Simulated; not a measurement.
A series of calculations on MnPd

## 1. Relaxation

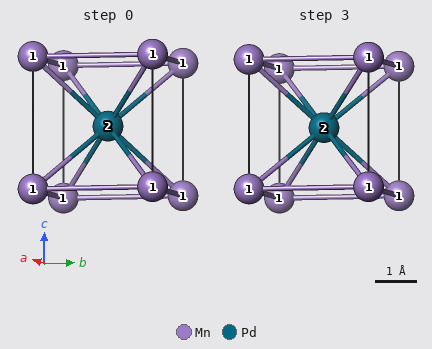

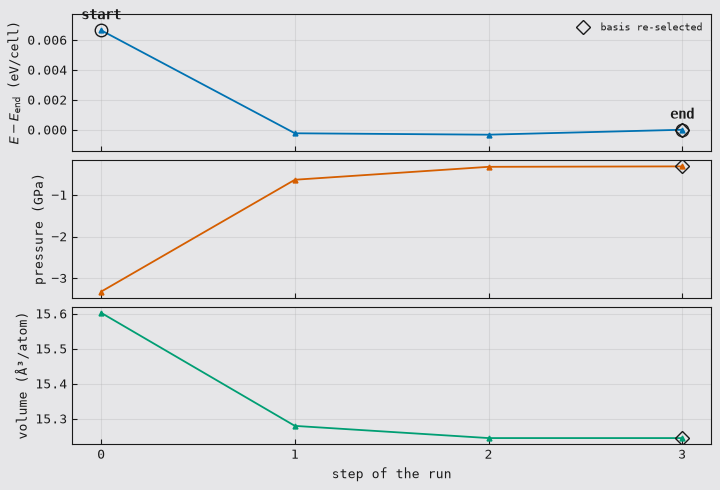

First and last geometry of a relaxation of a crystal of MnPd (set up in P4/mmm), with the history of the run. The picture is a ball-and-stick view of the cell of the calculation, seen from a free direction.

Case: biaxial strain in the a-b plane of +2.0 %; c and atoms relaxed.

All numbers below come from DFT PBE, scalar-relativistic, plane waves, PAW.

Input file:
```yaml
crystal:
  lattice:
    - [3.0702933971, 0.0, 0.0]
    - [0.0, 3.0702933971, 0.0]
    - [0.0, 0.0, 3.3102324473]
  atoms:
    - { symbol: Mn, position: [0.0, 0.0, 0.0], spin: 4.34 }
    - { symbol: Pd, position: [0.5, 0.5, 0.5], spin: 0.4 }
basis:
  ecutwfc: 420
kpoints:
  mp_grid: { grid: [14, 14, 12] }
hamiltonian:
  xc: pbe
scf:
  occupations: { method: gaussian, width: 0.1 }
output:
  forces: true
  stress: true
  eigenvalues: true
  populations: true
magnetization:
  spin_polarized: true
relax:
  adjacent_minimum: "off"
  f_tol: 0.008
  max_steps: 40
  cell: { stress_tol: 0.05, fix: [a, b, gamma] }
```

**Did the run converge, and what did it change?**

It converged. Over 2 accepted moves (3 points after the start) the energy falls by 6.6 meV per cell of the calculation. All forces vanish by symmetry, so only the cell relaxes. Pressure: −3.32 GPa at the start and −0.31 GPa at the end. At 1 point the geometry stayed and the basis and grid were re-selected for the new cell (energy shift of 0.3 meV per cell of the calculation at most each time). The atoms keep their places relative to the cell (all moves are under 0.005 Å). Cell: a = b unchanged at 3.070 Å, c 3.310 → 3.234 Å (−2.3 %). Volume −2.3 %. Among the contacts that change: Mn1–Pd2 2.730 → 2.707 Å. The space group stays P4/mmm (No. 123). The run took about 60 core-seconds on a shared host.

| step | E − E(0), meV/atom | pressure, GPa | volume, Å³/atom | note |
| --- | --- | --- | --- | --- |
| 0 | 0.00 | -3.32 | 15.602 |  |
| 1 | -3.44 | -0.63 | 15.279 |  |
| 2 | -3.49 | -0.32 | 15.245 |  |
| 3 | -3.32 | -0.31 | 15.245 | same geometry, new basis |

## 2. Relaxation

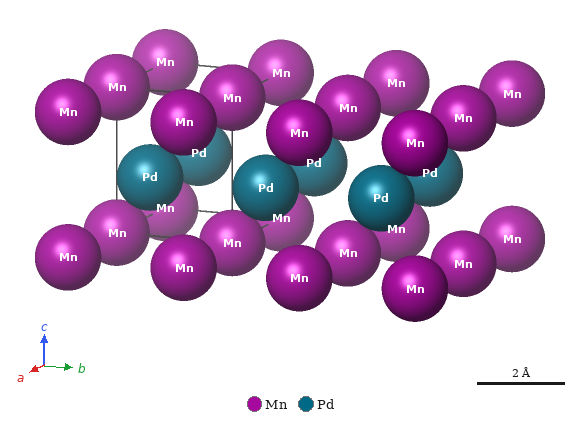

This is the input geometry for a relaxation of solid MnPd (set up in P4/mmm). Style: spheres-only. Shown: the cell of the calculation, repeated 2 × 3 × 1 with one cell outlined, slightly off an axis.

Case: biaxial strain in the a-b plane of -4.0 %; c and atoms relaxed.

Theory: DFT PBE, scalar-relativistic, plane waves, PAW.

Input file:
```yaml
crystal:
  lattice:
    - [2.8896879032, 0.0, 0.0]
    - [0.0, 2.8896879032, 0.0]
    - [0.0, 0.0, 3.4308482045]
  atoms:
    - { symbol: Mn, position: [0.0, 0.0, 0.0], spin: 4.34 }
    - { symbol: Pd, position: [0.5, 0.5, 0.5], spin: 0.4 }
basis:
  ecutwfc: 420
kpoints:
  mp_grid: { grid: [14, 14, 12] }
hamiltonian:
  xc: pbe
scf:
  occupations: { method: gaussian, width: 0.1 }
output:
  forces: true
  stress: true
  eigenvalues: true
  populations: true
magnetization:
  spin_polarized: true
relax:
  adjacent_minimum: "off"
  f_tol: 0.008
  max_steps: 40
  cell: { stress_tol: 0.05, fix: [a, b, gamma] }
```

Question: What does the optimiser find from here?

Answer: No atom moves by more than 0.005 Å relative to the cell. The volume changes by +4.0 %, with a = b unchanged at 2.890 Å, c 3.431 → 3.567 Å (+4.0 %). Near-neighbour distances that change, for instance: Mn1–Pd2 2.668 → 2.712 Å. The space group stays P4/mmm (No. 123). The energy falls by 27.5 meV per cell of the calculation in 2 accepted moves (3 points after the start). All forces vanish by symmetry, so only the cell relaxes. Pressure: 8.68 GPa at the start and 2.30 GPa at the end. The SCF was repeated once at an unchanged geometry on a basis and grid sized afresh for the cell, which shifted the energy by 0.5 meV per cell of the calculation at most.

Step by step:

```
step  E − E(0), meV/atom  pressure, GPa  volume, Å³/atom                      note
   0                0.00           8.68           14.324                          
   1              -13.49           2.64           14.858                          
   2              -13.52           2.31           14.891                          
   3              -13.77           2.30           14.891  same geometry, new basis
```

The end point in the same view:

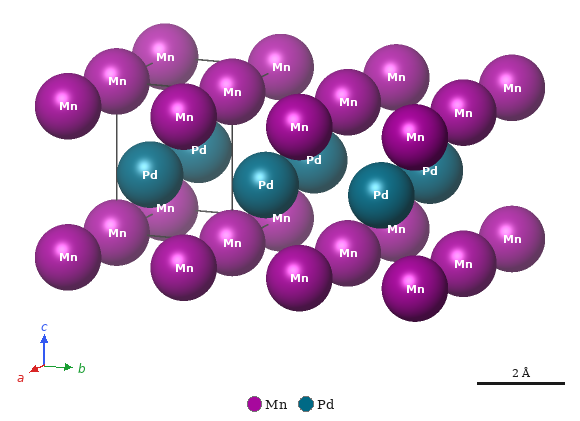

## 3. Series

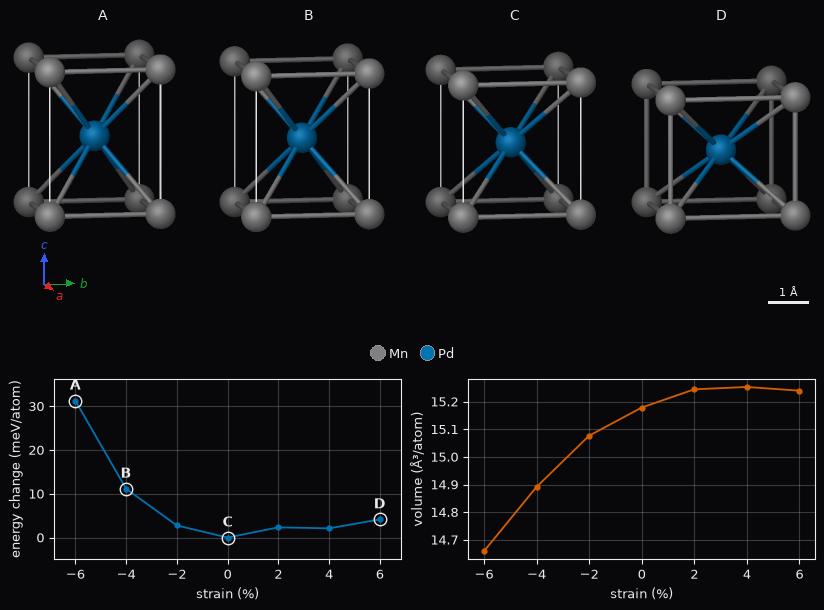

Members of a series of calculations on crystalline MnPd (set up in P4/mmm), marked on the first curve. The picture is a ball-and-stick view of the cell of the calculation, seen slightly off an axis.

The calculation used DFT PBE, scalar-relativistic, plane waves, PAW. Settings: plane-wave cutoff 420 eV; k-point mesh 14 × 14 × 12; occupations gaussian; smearing width 0.1 eV; collinear spin.

Question: Describe the series.

Answer: Biaxial strain in the a–b plane, c and atoms relaxed. A (strain −6.0 %): energy change 31.3 meV/atom, volume 14.66 Å³ per atom. B (strain −4.0 %): energy change 11.2 meV/atom, volume 14.89 Å³ per atom. C (strain 0.0 %): energy change 0.0 meV/atom, volume 15.18 Å³ per atom. D (strain 6.0 %): energy change 4.1 meV/atom, volume 15.24 Å³ per atom. The rest compares A with D. The drawn cell changes as follows: a = b 2.829 → 3.191 Å (+12.8 %), c 3.662 → 2.994 Å (−18.2 %); the volume changes by +4.0 %. Some distances before and after: Mn–Mn 3.662 → 2.994 Å, Pd–Pd 3.662 → 2.994 Å, Mn–Mn 2.829 → 3.191 Å.
